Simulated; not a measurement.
Run report: AlCu3, phonon calculation

The run: phonon calculation of AlCu3 (Pm-3m, 4 atoms in the cell). Method and program: DFT r2SCAN, scalar-relativistic, plane waves, PAW.

The structure derives from a Materials Project entry. The run did not end well. It belongs to a series of runs on one base structure; here: zone-centre phonons and field response.

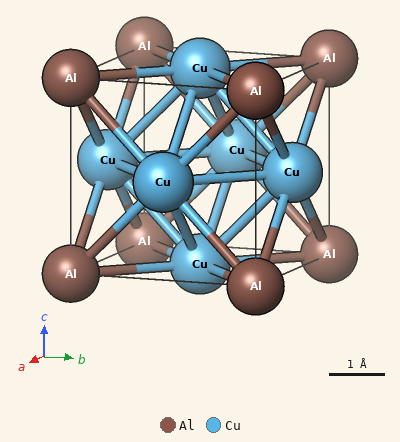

Fig. 1: The input geometry (ball-and-stick view of the cell of the calculation, seen slightly off an axis). Near neighbours in the crystal (not all of them lie inside the picture): Al has 12 Cu at 2.58 Å; Cu has 4 Al at 2.58 Å and 8 Cu at 2.58 Å.

Input file
```yaml
crystal:
  lattice:
    - [3.6422655111, 0.0, 0.0]
    - [0.0, 3.6422655111, 0.0]
    - [0.0, 0.0, 3.6422655111]
  atoms:
    - { symbol: Al, position: [0.0, 0.0, 0.0] }
    - { symbol: Cu, position: [0.5, 0.5, 0.0] }
    - { symbol: Cu, position: [0.5, 0.0, 0.5] }
    - { symbol: Cu, position: [0.0, 0.5, 0.5] }
basis:
  ecutwfc: 500
kpoints:
  mp_grid: { grid: [12, 12, 12] }
hamiltonian:
  xc: r2scan
scf:
  occupations: { method: fermi_dirac, width: 0.15 }
output:
  eigenvalues: true
phonons:
  method: dfpt
  eigenvectors: true
```

Launch command:
```bash
dft run input.yaml --threads 1 --pin off --max-ram 3072MiB --backend cpu --events-out ev --progress --plain --runs-dir out
```

Output
```
Engine: dft, x86_64-unknown-linux-gnu
Pseudopotentials: kind: paw
Pseudopotential: Al, paw, valence charge 3, recommended cutoff 500 eV (meta_gga), Al.paw
Pseudopotential: Cu, paw, valence charge 19, recommended cutoff 500 eV (meta_gga), Cu.paw
Functional definition: r2SCAN
  parameter k0 = 0.174
  parameter k1 = 0.065
  parameter a1 = 4.9479
  exchange = r2scan_x(k0 = k0, k1 = k1, a1 = a1)
  correlation = r2scan_c
Crystal: 4 atoms, lattice volume = 48.319 Å³
Basis set: ecut = 500 eV, 1237 PW (Γ), exchange–correlation on 135×135×135 points (125 copies of the dense FFT grid, shifted against one another)
Bands: 36, of which v1, the nominal top of the filled ones, is band 30 counted from 1 (29 counted from 0)
Symmetry: 48 space group operations
k-points: 518 of 1728 (irreducible under 2 space group operations, time reversal used)
Non-local potential: Al, projectors of the file, l = 0: 2, l = 1: 2, l = 2: 1
Non-local potential: Cu, projectors of the file, l = 0: 3, l = 1: 2, l = 2: 3, l = 3: 1
PAW form: soft (Blöchl's): semilocal exchange-correlation on the pseudo side does not see the compensation charge
PAW frozen core: Al, regenerated for the run's functional (the file was generated under x = pbe(κ = 0.804, μ = 0.2195149727645171), c = pbe(β = 0.06672455060314922))
PAW frozen core: Cu, regenerated for the run's functional (the file was generated under x = pbe(κ = 0.804, μ = 0.2195149727645171), c = pbe(β = 0.06672455060314922))
PAW one-centre angular grid: Al, 302 points (default); XC on 160 Gauss nodes
PAW one-centre angular grid: Cu, 590 points (default); XC on 160 Gauss nodes
Initial density: superposition of atomic densities (neutral atoms: chi_scale 0, normalization atom), corrected by the library's trained network
Initial wavefunctions: pseudopotential atomic-orbital guess
Functional: x = r2scan, c = r2scan; τ floored in thin density (d = 2e-4 eV/Å³)
SCF iter   1: F=—  HF=-20434.986895 eV  |F-HF|=—  |Δ(HF+E_count)|=         —  Δρ=3.83e-2  dr2=4.28e-1  dr2_τ=7.89e-3  ethr=1.77e-3  ⟨swp⟩=5.0  Hψ=64888  notcnv=0  defer=75
preconditioner: auto → Kerker (q_TF=auto, 2.829 Å⁻¹)  [metal: Δε(μ)=0.029 eV  Ē_g=9.573 eV  σ=0.150 eV  W_gap=0.05  n_scr=18 (ndim 8)  ℏωp=32.1 eV  f_vac=0.001  D(μ)=1.03/eV (n_scr^D=6)]
SCF iter   2: F=—  HF=-20434.964719 eV  |F-HF|=—  |Δ(HF+E_count)|=   2.22e-2  Δρ=1.55e-2  dr2=4.84e-2  dr2_τ=3.72e-3  ethr=7.14e-4  ⟨swp⟩=2.0  Hψ=34156  notcnv=0  defer=189
SCF iter   3: F=—  HF=-20434.930533 eV  |F-HF|=—  |Δ(HF+E_count)|=   3.42e-2  Δρ=8.02e-3  dr2=2.64e-2  dr2_τ=1.20e-4  ethr=8.07e-5  ⟨swp⟩=2.0  Hψ=35232  notcnv=0  defer=189
SCF iter   4: F=—  HF=-20434.923754 eV  |F-HF|=—  |Δ(HF+E_count)|=   6.78e-3  Δρ=1.26e-3  dr2=9.81e-4  dr2_τ=2.02e-5  ethr=4.40e-5  ⟨swp⟩=1.2  Hψ=23032  notcnv=0  defer=183
SCF iter   5: F=—  HF=-20434.924255 eV  |F-HF|=—  |Δ(HF+E_count)|=   5.01e-4  Δρ=5.68e-4  dr2=2.44e-4  dr2_τ=2.30e-6  ethr=1.63e-6  ⟨swp⟩=2.0  Hψ=28070  notcnv=0  defer=183
SCF iter   6: F=—  HF=-20434.924210 eV  |F-HF|=—  |Δ(HF+E_count)|=   4.49e-5  Δρ=2.51e-4  dr2=2.87e-5  dr2_τ=1.19e-7  ethr=4.07e-7  ⟨swp⟩=2.0  Hψ=26882  notcnv=0  defer=183
SCF iter   7: F=—  HF=-20434.924202 eV  |F-HF|=—  |Δ(HF+E_count)|=   8.38e-6  Δρ=4.63e-5  dr2=6.43e-7  dr2_τ=7.72e-9  ethr=4.78e-8  ⟨swp⟩=2.0  Hψ=25095  notcnv=0  defer=183
SCF iter   8: F=—  HF=-20434.924204 eV  |F-HF|=—  |Δ(HF+E_count)|=   1.51e-6  Δρ=8.11e-6  dr2=3.29e-8  dr2_τ=2.21e-10  ethr=1.07e-9  ⟨swp⟩=2.0  Hψ=27477  notcnv=0  defer=183
SCF iter   9: F=—  HF=-20434.924204 eV  |F-HF|=—  |Δ(HF+E_count)|=   1.90e-8  Δρ=1.69e-6  dr2=2.10e-9  dr2_τ=1.67e-11  ethr=5.49e-11  ⟨swp⟩=2.0  Hψ=27563  notcnv=0  defer=183
SCF iter  10: F=—  HF=-20434.924204 eV  |F-HF|=—  |Δ(HF+E_count)|=  7.97e-10  Δρ=2.97e-7  dr2=4.51e-11  dr2_τ=1.16e-12  ethr=3.51e-12  ⟨swp⟩=2.0  Hψ=27804  notcnv=0  defer=183
SCF iter  11: F=-20434.924204 eV  HF=-20434.924204 eV  |F-HF|=0.00e0  |Δ(HF+E_count)|=  2.91e-11  Δρ=7.38e-8  dr2=2.35e-12  dr2_τ=3.98e-14  ethr=1.00e-12  ⟨swp⟩=6.5  Hψ=82227  notcnv=0
SCF 1 converged in 11 iterations: F = -20434.924204 eV  dr2 = 2.35e-12
  greatest PAW one-centre occupation: 1.000 electrons in one spin orbital (limit 2), on the Cu atom at site 3 (counted from 0), in its partial waves of l = 0
```

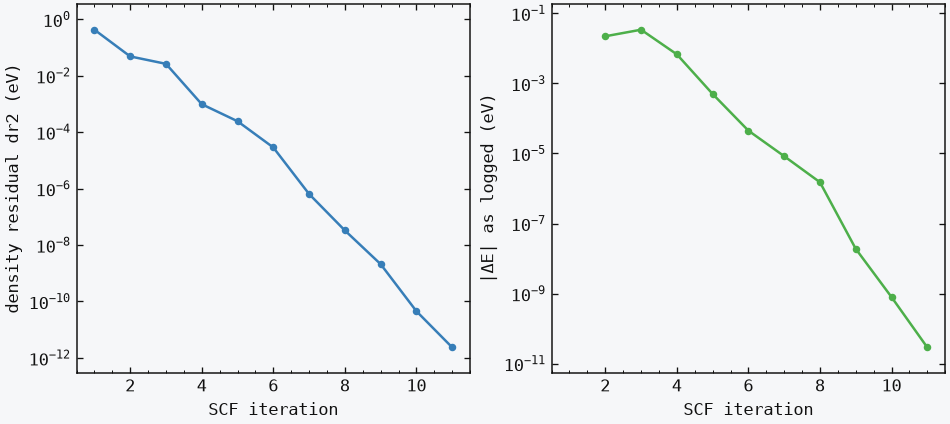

Fig. 2: Convergence of the self-consistent field: density residual dr2 and size of the energy change against the SCF iteration. The run ended after 11 iterations.

```
DFPT response loops at Γ: preconditioner auto → Kerker (q_TF=auto, 2.829 Å⁻¹) (partly filled bands, converged f_vac=0.002); β = 1.00, the filter's whole step (`scf.mixing.beta` (0.50) is not read by the response loops under this deck's `scf.mixing.preconditioner`; to damp them name `kerker` or `kerker_dos`, under which they read `scf.mixing.beta`, and type it under 1.00, their step now; both keys bind the ground state too); Broyden in place of MSR1
```

What the run reported

- outcome: stopped at the time limit
- space group (tolerance 0.01 Å): Pm-3m (221)
- hardware: 1 thread of Intel Xeon (Sapphire Rapids), 32 GiB of memory available, shared host
- wall time: 14 min
- peak memory: 3 GiB

Diagnosis

The run was cut off by its time limit, so the output is incomplete. Results are sensitive to the k-point mesh.
